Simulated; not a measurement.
## Single-point calculation of TaTi (part 2 of 2)

The same run, continued: TaTi (2 atoms in the cell); DFT, PBEsol, PAW with the program's default frozen-core files, scalar-relativistic, spin-polarised; cutoff 420 eV, 12×12×7 k-mesh, Fermi–Dirac smearing of 0.05 eV, collinear spins. The structure derives from a Materials Project entry. It belongs to a series of runs on one base structure; here: free moments from the typed start, PAW files.

Geometry of the input (Å; fractional positions):
```
1.6329  -2.2975  0.0000
1.6329  2.2975  0.0000
0.0000  0.0000  4.6841
Ti 0.5000  0.5000  0.5000
Ta 0.0000  0.0000  0.0000
```

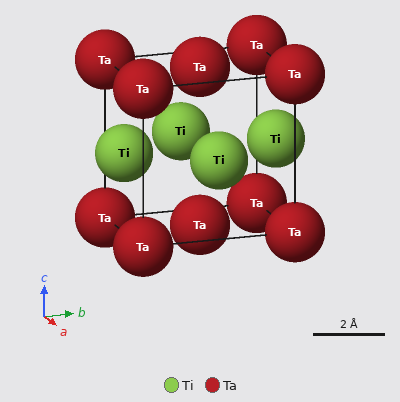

Figure 1. The structure as given in the input (spheres-only view of the cell 2 times as large as that of the calculation, set on its symmetry axes, seen slightly off an axis).

Log, continued
```
SCF iter   1: F=—  HF=-12280.448932 eV  |F-HF|=—  |Δ(HF+E_count)|=         —  Δρ=5.60e-2 (↑5.60e-2 ↓2.08e-2)  dr2=9.23e-1  dr2_m=3.75e-1  M=0.783 μB ∫|m|=0.783 μB  β_m=0.30  ethr=3.10e-3  ⟨swp⟩=4.9  Hψ=25015  notcnv=0
preconditioner: auto → none  [metal: Δε(μ)=0.002 eV  Ē_g=4.684 eV  σ=0.050 eV  W_gap=0.01  n_scr=6 (ndim 8)  ℏωp=18.8 eV  f_vac=0.000  D(μ)=3.20/eV (n_scr^D=38)  sad-step TF]
SCF iter   2: F=—  HF=-12280.323907 eV  |F-HF|=—  |Δ(HF+E_count)|=   1.25e-1  Δρ=3.63e-2 (↑3.63e-2 ↓1.84e-2)  dr2=3.93e-1  dr2_m=1.89e-1  M=0.754 μB ∫|m|=0.754 μB  β_m=0.30  ethr=3.10e-3  ⟨swp⟩=2.0  Hψ=10547  notcnv=0  defer=80
SCF iter   3: F=—  HF=-12280.356905 eV  |F-HF|=—  |Δ(HF+E_count)|=   3.30e-2  Δρ=3.49e-2 (↑3.49e-2 ↓1.87e-2)  dr2=1.52e0  dr2_m=1.35e-1  M=0.607 μB ∫|m|=0.607 μB  β_m=0.30  ethr=1.57e-3  ⟨swp⟩=2.6  Hψ=10451  notcnv=0  defer=80
SCF iter   4: F=—  HF=-12280.245150 eV  |F-HF|=—  |Δ(HF+E_count)|=   1.12e-1  Δρ=1.51e-2 (↑1.22e-2 ↓1.51e-2)  dr2=9.58e-3  dr2_m=5.61e-2  M=0.630 μB ∫|m|=0.630 μB  β_m=0.30  ethr=1.57e-3  ⟨swp⟩=2.1  Hψ=10348  notcnv=0  defer=72
SCF iter   5: F=—  HF=-12280.254757 eV  |F-HF|=—  |Δ(HF+E_count)|=   9.61e-3  Δρ=1.13e-2 (↑1.13e-2 ↓1.03e-2)  dr2=2.62e-3  dr2_m=3.71e-2  M=0.570 μB ∫|m|=0.570 μB  β_m=0.30  ethr=3.83e-5  ⟨swp⟩=2.0  Hψ=12306  notcnv=0  defer=70
SCF iter   6: F=—  HF=-12280.260582 eV  |F-HF|=—  |Δ(HF+E_count)|=   5.82e-3  Δρ=8.66e-3 (↑8.35e-3 ↓8.66e-3)  dr2=2.13e-4  dr2_m=2.33e-2  M=0.527 μB ∫|m|=0.527 μB  β_m=0.30  ethr=1.05e-5  ⟨swp⟩=1.9  Hψ=8301  notcnv=0  defer=69
SCF iter   7: F=—  HF=-12280.264750 eV  |F-HF|=—  |Δ(HF+E_count)|=   4.17e-3  Δρ=6.95e-3 (↑6.92e-3 ↓6.95e-3)  dr2=8.18e-6  dr2_m=1.55e-2  M=0.486 μB ∫|m|=0.486 μB  β_m=0.30  ethr=8.52e-7  ⟨swp⟩=2.4  Hψ=11605  notcnv=0  defer=69
SCF iter   8: F=—  HF=-12280.267531 eV  |F-HF|=—  |Δ(HF+E_count)|=   2.78e-3  Δρ=5.78e-3 (↑5.78e-3 ↓5.75e-3)  dr2=6.46e-6  dr2_m=1.07e-2  M=0.448 μB ∫|m|=0.448 μB  β_m=0.30  ethr=3.27e-8  ⟨swp⟩=2.0  Hψ=10552  notcnv=0  defer=68
SCF iter   9: F=—  HF=-12280.269565 eV  |F-HF|=—  |Δ(HF+E_count)|=   2.03e-3  Δρ=4.87e-3 (↑4.87e-3 ↓4.87e-3)  dr2=1.75e-6  dr2_m=7.63e-3  M=0.413 μB ∫|m|=0.414 μB  β_m=0.30  ethr=2.58e-8  ⟨swp⟩=2.1  Hψ=10498  notcnv=0  defer=68
Mixer restart at iter 9: flushing history
spin-set hold released at iteration 9 (site moments contracting): the magnetisation degrees of freedom join the quasi-Newton model from the next iteration; the mixer history was flushed
SCF iter  10: F=—  HF=-12280.271123 eV  |F-HF|=—  |Δ(HF+E_count)|=   1.56e-3  Δρ=4.24e-3 (↑4.24e-3 ↓4.15e-3)  dr2=1.59e-5  dr2_m=5.66e-3  M=0.381 μB ∫|m|=0.382 μB  β_m=0.37  ethr=6.99e-9  ⟨swp⟩=2.1  Hψ=10720  notcnv=0  defer=68
SCF iter  11: F=—  HF=-12280.276164 eV  |F-HF|=—  |Δ(HF+E_count)|=   5.04e-3  Δρ=3.48e-3 (↑1.55e-3 ↓3.48e-3)  dr2=9.17e-3  dr2_m=1.63e-3  M=0.264 μB ∫|m|=0.269 μB  β_m=0.40  ethr=6.99e-9  ⟨swp⟩=3.5  Hψ=14659  notcnv=0  defer=68
SCF iter  12: F=—  HF=-12280.277478 eV  |F-HF|=—  |Δ(HF+E_count)|=   1.31e-3  Δρ=1.58e-3 (↑1.58e-3 ↓9.54e-4)  dr2=8.27e-4  dr2_m=4.86e-4  M=0.168 μB ∫|m|=0.181 μB  β_m=0.60  ethr=6.99e-9  ⟨swp⟩=3.6  Hψ=14549  notcnv=0  defer=68
SCF iter  13: F=—  HF=-12280.278427 eV  |F-HF|=—  |Δ(HF+E_count)|=   9.49e-4  Δρ=1.08e-3 (↑1.08e-3 ↓8.17e-4)  dr2=9.88e-5  dr2_m=2.86e-4  M=0.125 μB ∫|m|=0.136 μB  β_m=0.51  ethr=6.99e-9  ⟨swp⟩=3.2  Hψ=12311  notcnv=0  defer=67
SCF iter  14: F=—  HF=-12280.279498 eV  |F-HF|=—  |Δ(HF+E_count)|=   1.07e-3  Δρ=4.48e-4 (↑4.10e-4 ↓4.48e-4)  dr2=1.23e-5  dr2_m=5.68e-5  M=0.043 μB ∫|m|=0.054 μB  β_m=0.72  ethr=6.99e-9  ⟨swp⟩=3.8  Hψ=13832  notcnv=0  defer=67
SCF iter  15: F=—  HF=-12280.279701 eV  |F-HF|=—  |Δ(HF+E_count)|=   2.03e-4  Δρ=1.94e-4 (↑1.42e-4 ↓1.94e-4)  dr2=1.12e-5  dr2_m=8.21e-6  M=-0.009 μB ∫|m|=0.009 μB  β_m=0.84  ethr=6.99e-9  ⟨swp⟩=3.3  Hψ=12632  notcnv=0  defer=66
SCF iter  16: F=—  HF=-12280.279721 eV  |F-HF|=—  |Δ(HF+E_count)|=   1.97e-5  Δρ=6.68e-5 (↑6.68e-5 ↓3.80e-5)  dr2=2.32e-6  dr2_m=4.58e-7  M=-0.002 μB ∫|m|=0.002 μB  β_m=0.89  ethr=6.99e-9  ⟨swp⟩=2.0  Hψ=10690  notcnv=0  defer=66
SCF iter  17: F=—  HF=-12280.279721 eV  |F-HF|=—  |Δ(HF+E_count)|=   2.83e-7  Δρ=2.49e-5 (↑2.39e-5 ↓2.49e-5)  dr2=5.17e-7  dr2_m=1.12e-7  M=-0.002 μB ∫|m|=0.002 μB  β_m=0.83  ethr=6.99e-9  ⟨swp⟩=2.3  Hψ=9270  notcnv=0  defer=66
iter 18 did not close the SCF: its close was put off for a magnetic moment that had not settled (scf_convergence_deferred on its scf_iter line)
SCF iter  18: F=-12280.279722 eV  HF=-12280.279722 eV  |F-HF|=1.07e-8  |Δ(HF+E_count)|=   2.30e-7  Δρ=6.43e-6 (↑5.81e-6 ↓6.43e-6)  dr2=6.82e-9  dr2_m=1.11e-8  M=-0.001 μB ∫|m|=0.001 μB  β_m=0.91  ethr=4.00e-10  ⟨swp⟩=6.9  Hψ=34678  notcnv=0
iter 19 did not close the SCF: its close was put off for a magnetic moment that had not settled (scf_convergence_deferred on its scf_iter line)
SCF iter  19: F=-12280.279722 eV  HF=-12280.279722 eV  |F-HF|=1.94e-9  |Δ(HF+E_count)|=   4.36e-8  Δρ=1.50e-6 (↑1.39e-6 ↓1.50e-6)  dr2=2.71e-9  dr2_m=3.88e-10  M=-0.000 μB ∫|m|=0.000 μB  β_m=0.87  ethr=2.73e-11  ⟨swp⟩=5.0  Hψ=31890  notcnv=0
iter 20 did not close the SCF: its close was put off for a magnetic moment that had not settled (scf_convergence_deferred on its scf_iter line)
SCF iter  20: F=-12280.279722 eV  HF=-12280.279722 eV  |F-HF|=1.04e-9  |Δ(HF+E_count)|=  5.82e-10  Δρ=8.19e-7 (↑8.19e-7 ↓5.39e-7)  dr2=1.22e-9  dr2_m=5.36e-11  M=0.000 μB ∫|m|=0.000 μB  β_m=0.80  ethr=1.08e-11  ⟨swp⟩=4.4  Hψ=30213  notcnv=0
SCF iter  21: F=-12280.279722 eV  HF=-12280.279722 eV  |F-HF|=5.00e-10  |Δ(HF+E_count)|=  1.46e-11  Δρ=4.66e-7 (↑3.02e-7 ↓4.66e-7)  dr2=5.42e-10  dr2_m=6.99e-12  M=0.000 μB ∫|m|=0.000 μB  ethr=4.86e-12  ⟨swp⟩=4.4  Hψ=26501  notcnv=0
the search or the solves at the SCF's close seem to have found levels that the self-consistency loop had missed (the run counts 1). By its estimate they hold under 1e-12 electrons; where the run keeps them, the occupations were computed again with them
WARN: the starting moments were not kept: the SCF closed with an absolute magnetisation of 1.6e-5 μB, where they sum to 1.6 μB in size (2 sites). That is at most 0.1 of that sum. Measured as dr2_m measures the in/out step, that magnetisation stands 6.2e-11 eV from none, at or under the dr2_threshold of 1.0e-7 eV: it is no larger than a step whose dr2_m would equal this threshold. The system may hold no moment; this SCF shows only that its start led to no more than that. To try another start: raise the starting moments (crystal.atoms[].spin, magnetization.per_species, magnetization.initial_magnetization, or on a non-collinear deck that types none of these the spinor_matrix: blocks that start its atoms; where the total moment is fixed, keep their sum and leave initial_magnetization as it is; typed ones take the place of any that the run laid by itself, positive ones on a crystal's lanthanoids without a Hubbard term where scf.initial_density.shell_occupations: [] is typed) or, if the notice of its spin-set hold's release reads "site moments contracting" or "site moments show no strong build", lengthen the hold (scf.mixing.spin_hold: { on: { confirm: 4 } }). Each may lead to a state that holds a moment. A second SCF, from the converged charge density, with the starting moments and any scf.initial_density.shell_occupations laid on it anew, would have followed, and was not run: the deck does not ask for one (magnetization.retry_lost_moments is false, the default). To let it run, set magnetization.retry_lost_moments: true and run the deck again, where that key's refused combinations let it; where memory then withholds it, that run's warning says so.
SCF 1 converged in 21 iterations: F = -12280.279722 eV  dr2 = 5.42e-10
  greatest PAW one-centre occupation: 1.000 electrons in one spin orbital (limit 2), on the Ta atom at site 1 (counted from 0), in its partial waves of l = 0
SCF converged after 21 iterations
Magnetization: 0.0000 μB (12.5000 up, 12.5000 down)
Absolute magnetization: 0.0000 μB (∫|ρ↑−ρ↓|, with the PAW one-centre terms)
Spin contamination: 0.0000 ħ² per cell (⟨S²⟩ above its minimum at these occupations)
Per-site moments (μB) at R_I (Å): [(1.0332974005868317e-5, 1.1626907559606674), (-7.703451250763282e-7, 1.1626907559606674)]
Free energy (F): -12280.279722 eV
Harris-Foulkes:  -12280.279722 eV  (|F-HF|=5.00e-10)
Internal energy: -12280.250728 eV  (E = F + TS)
E sigma→0 (E₀):  -12280.265225 eV
Entropy (-TS):   -0.028993 eV (-14.497 meV/atom)
Fermi energy:    15.911210 eV
--- Per-component energies (eV) ---
  E_band       = -260.949894
  E_kinetic    = 638.285145
  E_local      = -1356.857569  (includes V_loc(G=0)·N_el)
  E_nonlocal   = 27.009046
  E_hartree    = 520.571978
  E_xc         = -313.462862
  E_vxc        = -325.050355  (∫ρ·V_xc dr)
  E_paw        = -9294.936379  (= ΣΔE_a)
  E_vpaw       = -285.480119  (= ΣTr[D̂ρ^β])
  E_aug_tail   = 0.000264  (compensation charges beyond the density's cutoff)
  E_ewald      = -2501.213383
  E_core_change = 0.353031  (= ΣΔE_core)
  E_smearing   = -0.028993  (= −TS)
  E_closure    = 0.000000  (closes the sum)
  Σ components = -12280.279722   (vs F -12280.279722, Δ=0.00e0)
--- Forces (eV/Å), atoms counted from 1 ---
  atom   1  Ti     0.00000000    -0.00000000     0.00000000
  atom   2  Ta     0.00000000     0.00000000     0.00000000
  max |Σ_I F_I| component: 1.19e-29 eV/Å
--- Stress (GPa, compression-positive) ---
       -4.759114       0.000000       0.000000
        0.000000      -4.042759      -0.000000
        0.000000      -0.000000      -4.982480
  P = ⅓ Tr σ = -4.5948 GPa (-45.948 kbar)
--- Band table (eV; the first three rows and the last of 344) ---
  k-point 0 ↑: bands = ["-51.1214", "-40.2700", "-17.8844", "-17.2766", "-17.0363", "-16.4557", "-16.3864", "-16.3331", "8.8251", "12.4612", "14.8146", "16.6941", "16.7562", "16.9274", "17.1251", "18.6700", "18.7856", "19.8966"]
  k-point 1 ↑: bands = ["-51.1214", "-40.2701", "-17.8601", "-17.2730", "-17.0362", "-16.4848", "-16.3906", "-16.3331", "8.9991", "12.4435", "14.8760", "16.6016", "16.6807", "16.7662", "17.0853", "18.6288", "18.7795", "19.8286"]
  k-point 2 ↑: bands = ["-51.1214", "-40.2705", "-17.8017", "-17.2650", "-17.0362", "-16.5543", "-16.4001", "-16.3331", "9.4702", "12.3009", "15.0424", "16.0598", "16.3667", "16.5607", "17.5360", "18.4884", "18.7661", "19.6768"]
  k-point 171 ↓: bands = ["-50.9998", "-40.1520", "-18.1715", "-17.7308", "-17.5355", "-16.9209", "-16.6521", "-16.5053", "12.7349", "13.7781", "14.2627", "15.1411", "16.5788", "17.6484", "17.6725", "18.1140", "20.0466", "22.3699"]
--- Löwdin populations: 2 sites ---
  site symbol       q [e]    m [muB]
     0     Ti     11.6995     0.0000
     1     Ta     13.0993    -0.0000
  spilling = 0.008048 (of n_electrons = 25.000000)
```

File populations.tsv
```
# site	symbol	l	j	q_up	q_dn
# orbitals = lowdin
# n_electrons = 25.000000
# spilling = 0.008048
0	Ti	0_3S	-	0.958296	0.958296
0	Ti	0_4S	-	0.414032	0.414031
0	Ti	1_3P	-	2.993454	2.993454
0	Ti	2_3D	-	1.483958	1.483945
1	Ta	0_5S	-	0.975365	0.975365
1	Ta	0_6S	-	0.457600	0.457600
1	Ta	1_5P	-	2.988089	2.988089
1	Ta	2_5D	-	2.128611	2.128612
```

File v_z.tsv
```
# z_ang	v_es[eV]	v_tot_up[eV]	v_tot_dn[eV]
# format = dft-planar-average/11
# xc	pbesol
# density_cutoff_ev	1680
# datasets	Ti=:simpson_from_first_knot:soft:shift=-797321	Ta=:simpson_from_first_knot:soft:shift=-1016877
# lattice	1.632875675	-2.297492650	0.000000000
# lattice	1.632875675	2.297492650	0.000000000
# lattice	0.000000000	0.000000000	4.684128690
# sites	2
# site	22	1.632875675	0.000000000	2.342064345
# site	73	0.000000000	0.000000000	0.000000000
0.000000	-4.205068e0	-1.980250e1	-1.980250e1
0.146379	-3.341031e0	-1.875619e1	-1.875619e1
0.292758	-9.558572e-1	-1.582329e1	-1.582329e1
0.439137	2.413091e0	-1.157875e1	-1.157876e1
0.585516	6.075066e0	-6.837423e0	-6.837426e0
0.731895	9.478469e0	-2.349349e0	-2.349351e0
0.878274	1.230384e1	1.353471e0	1.353470e0
1.024653	1.431577e1	3.917399e0	3.917400e0
1.171032	1.527183e1	5.123502e0	5.123507e0
1.317411	1.521271e1	5.172584e0	5.172594e0
1.463790	1.404358e1	3.891704e0	3.891717e0
1.610169	1.186409e1	1.247713e0	1.247729e0
1.756548	9.291593e0	-2.005238e0	-2.005221e0
1.902927	6.882896e0	-5.108256e0	-5.108238e0
2.049306	5.019492e0	-7.522428e0	-7.522410e0
2.195685	3.859277e0	-9.025364e0	-9.025346e0
2.342064	3.468981e0	-9.526064e0	-9.526046e0
2.488443	3.859277e0	-9.025364e0	-9.025346e0
2.634822	5.019492e0	-7.522428e0	-7.522410e0
2.781201	6.882896e0	-5.108256e0	-5.108238e0
2.927580	9.291593e0	-2.005238e0	-2.005221e0
3.073959	1.186409e1	1.247713e0	1.247729e0
3.220338	1.404358e1	3.891704e0	3.891717e0
3.366717	1.521271e1	5.172584e0	5.172594e0
3.513097	1.527183e1	5.123502e0	5.123507e0
3.659476	1.431577e1	3.917399e0	3.917400e0
3.805855	1.230384e1	1.353471e0	1.353470e0
3.952234	9.478469e0	-2.349349e0	-2.349351e0
4.098613	6.075066e0	-6.837423e0	-6.837426e0
4.244992	2.413091e0	-1.157875e1	-1.157876e1
4.391371	-9.558572e-1	-1.582329e1	-1.582329e1
4.537750	-3.341031e0	-1.875619e1	-1.875619e1
```

Summary

```csv
quantity,value
outcome,converged
space group (tolerance 0.01 Å),Cmmm (65)
electrons treated,25
free energy,−12280.2797 eV
Fermi energy,15.911 eV
net moment of the cell,0.00 μB
integrated absolute moment,0.00 μB
pressure,−4.59 GPa
electronic character,metal
largest force (length of the vector),under 0.001 eV/Å
hardware,"1 thread of Arm Neoverse V2, 24 GiB of memory available, shared host"
wall time,24 s
peak memory,0.44 GiB
```

The program warns: starting moments were lost or changed. Spin–orbit coupling is left out, which matters for Ta.
